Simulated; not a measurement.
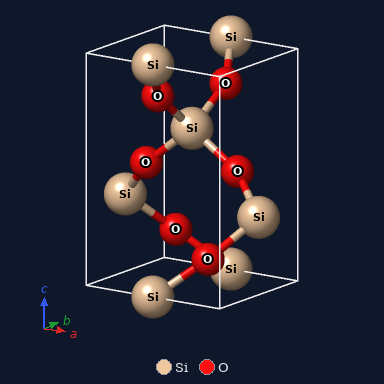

System: SiO₂, space group P6_422 (No. 181). The picture shows the cell.

Input of the run:
```
crystal:
  lattice:
    - [5.0386983869, 0.0, 0.0]
    - [-2.5193491935, 4.3636408051, 0.0]
    - [0.0, 0.0, 5.5248549997]
  atoms:
    - { symbol: Si, position: [0.0, 0.5, 0.3333333333] }
    - { symbol: Si, position: [0.5, 0.5, 0.6666666667] }
    - { symbol: Si, position: [0.5, 0.0, 0.0] }
    - { symbol: O, position: [0.5843949023, 0.7921974512, 0.8333333333] }
    - { symbol: O, position: [0.7921974512, 0.5843949023, 0.5] }
    - { symbol: O, position: [0.7921974512, 0.2078025488, 0.1666666667] }
    - { symbol: O, position: [0.4156050977, 0.2078025488, 0.8333333333] }
    - { symbol: O, position: [0.2078025488, 0.4156050977, 0.5] }
    - { symbol: O, position: [0.2078025488, 0.7921974512, 0.1666666667] }
basis:
  ecutwfc: 420
kpoints:
  mp_grid: { grid: [6, 6, 4] }
hamiltonian:
  xc: lda
scf:
  occupations: { method: fixed }
output:
  forces: true
  stress: true
  eigenvalues: true
  polarization: {}
elastic:
  mode: clamped_ion
  stencil: two_point
```

Launched with:
```bash
dft run input.yaml --threads 4 --pin off --max-ram 12288MiB --backend cpu --events-out ev --progress --plain --runs-dir out
```

Calculation: proper piezoelectric stress tensor of an insulator from Berry phases at small strains, Voigt columns xx yy zz yz xz xy, Cartesian axes of the cell vectors; plane waves with PAW datasets, Γ-centred k mesh. Level: LDA, no spin polarisation.

- wave cutoff: 420 eV
- k mesh: 6×6×4
- occupations: fixed
- pressure: 0 GPa
- ions: clamped
- strain amplitude: 0.002

What does the calculation give for the piezoelectric tensor e in Voigt notation?

The largest components, equal in size at 0.065 C/m², are e14 and e25. Two components exceed 1 % of the largest: e14 = 0.065, e25 = −0.065 C/m².

|  | xx | yy | zz | yz | xz | xy |
| --- | --- | --- | --- | --- | --- | --- |
| x | 0.000 | 0.000 | 0.000 | 0.065 | 0.000 | 0.000 |
| y | 0.000 | 0.000 | 0.000 | 0.000 | −0.065 | 0.000 |
| z | 0.000 | 0.000 | 0.000 | 0.000 | 0.000 | 0.000 |

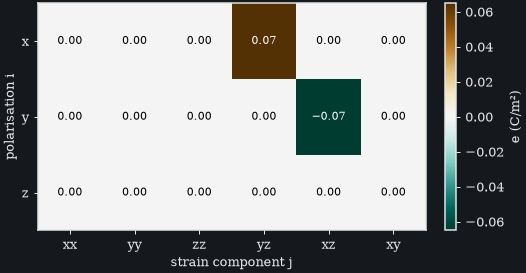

Time and hardware: the LDA elastic-constant run behind this (9 atoms in its input) needed 43 s of wall time on 4 threads of virtual AMD Turin (Zen 5), with a peak memory of 0.57 GiB. The host was shared, and the program was a development build.
